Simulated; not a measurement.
Given this structure:

```xyz
16
Lattice="-3.8155 0.0000 0.0000 0.0000 -3.8155 0.0000 0.0000 0.0000 21.6080" Properties=species:S:1:pos:R:3 pbc="T T T"
Ti    0.0000    0.0000   18.2887
Ti   -1.9078   -1.9078   14.0117
Ti    0.0000    0.0000    9.7347
Ti   -1.9078   -1.9078    5.4577
Al    0.0000    0.0000    5.4577
Al   -1.9078   -1.9078   18.2887
Al    0.0000    0.0000   14.0117
Al   -1.9078   -1.9078    9.7347
Al   -1.9078    0.0000    7.5962
Al    0.0000   -1.9078    3.3192
Al   -1.9078    0.0000   16.1502
Al    0.0000   -1.9078   11.8732
Al    0.0000   -1.9078    7.5962
Al   -1.9078    0.0000    3.3192
Al    0.0000   -1.9078   16.1502
Al   -1.9078    0.0000   11.8732
```

Say what kind of structure these coordinates give.

Answer. Its composition is TiAl3. One cell contains 4 Ti, 12 Al, 16 atoms in all. Taking every contact within bonding distance, one finds Ti 8 to 12 (mean 11.0) and Al 8 to 12 (mean 11.0). The contacts within bonding distance build TiAl3 layers parallel to (001).

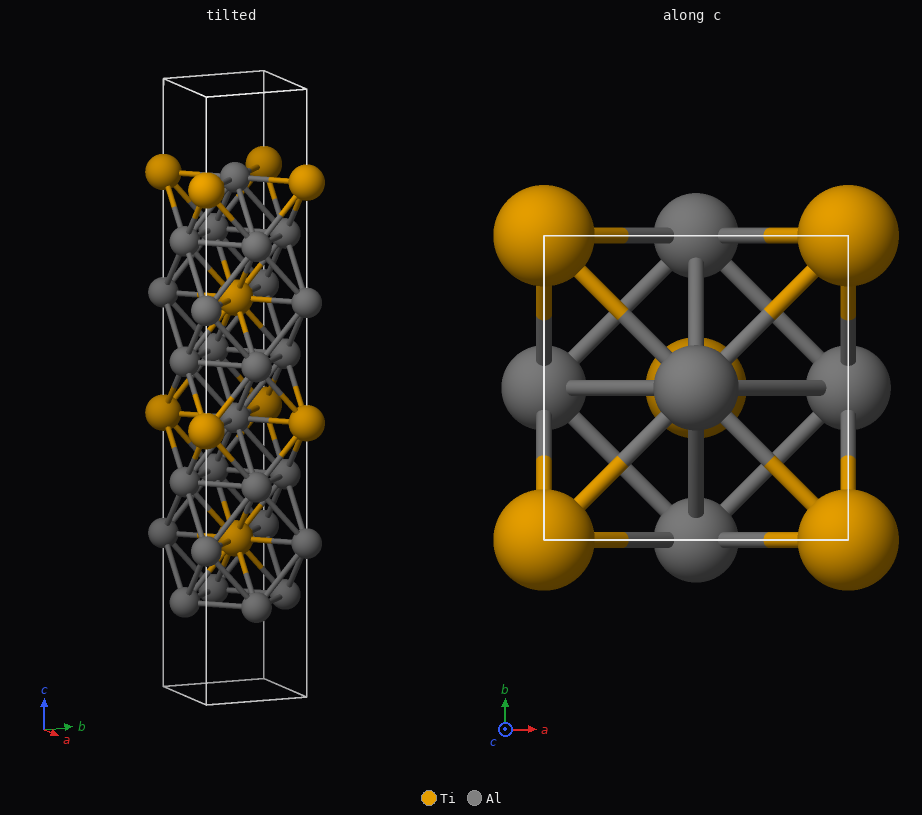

Structure drawing (ball-and-stick), viewed slightly off an axis and along the c axis. The parallelepiped is the simulation cell. Colours: titanium orange, aluminium grey.

Starting structure: a structure listed in the Materials Project. The crystal was then opened or pressed together across a cut. An electronic-structure calculation with the program was run on it.

At this level of theory the run's own cell isn't at rest (forces up to 0.7 eV/Å), so its distances can differ from those at equilibrium, the more so the softer the solid.

Timing: the PBEsol single point behind this (16 atoms in its input) took 21 s of wall time on 2 threads of AMD EPYC 9R45 (Zen 5), with a peak memory of 1.1 GiB. Launch command: `dft run input.yaml --threads 2 --pin off --max-ram 5120MiB --backend cpu --events-out ev --progress --plain --runs-dir out`. The host was shared with other jobs. The program was a development build.
